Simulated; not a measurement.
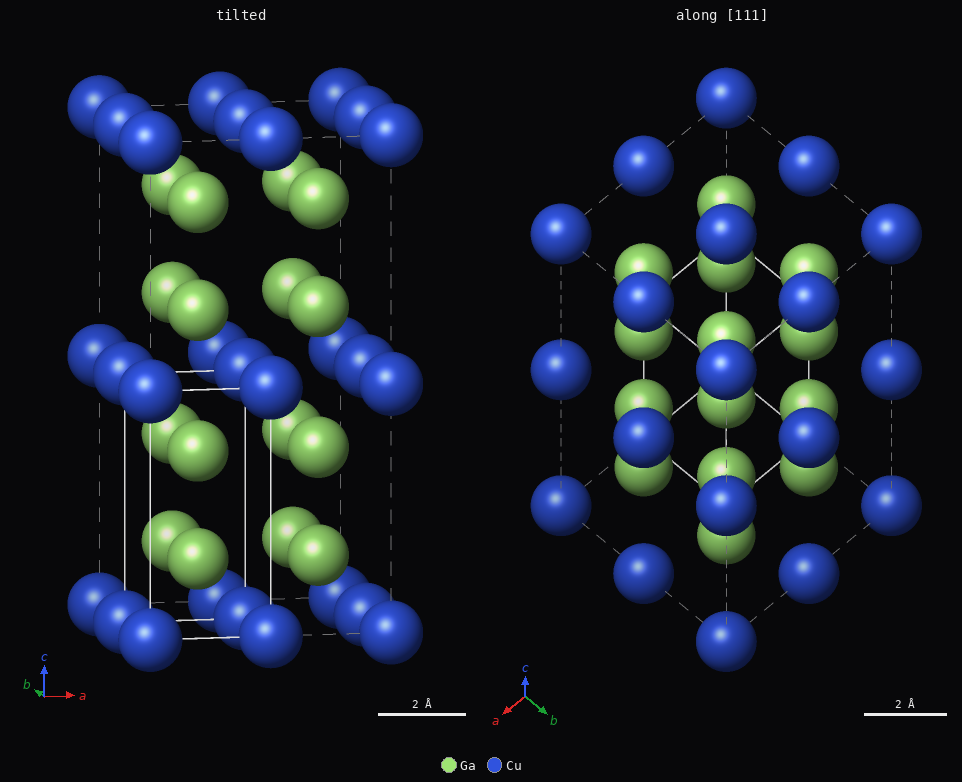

View slightly off an axis and along [111], drawn as a spheres-only model. The solid box is one conventional unit cell, and 2×2×2 cells are shown. Cell: a = 2.862 Å, b = 2.862 Å, c = 5.845 Å, α = 90.00°, β = 90.00°, γ = 90.00°.

The stoichiometry is Ga₂Cu. The structure has P4/mmm (No. 123) symmetry and a primitive tetragonal lattice. Atoms per cell: 3 (2 Ga, 1 Cu).

The structure comes from a structure as deposited in the Crystallography Open Database. Earlier steps of the study may have refined or changed the cell and positions. A calculation with the program used it as input.

Cost: the PBE phonon run behind this needed 88 s (wall time) on one thread of AMD EPYC 9R45 (Zen 5), with a peak memory of 1.9 GiB. The host was shared with other jobs. The program was a development build.
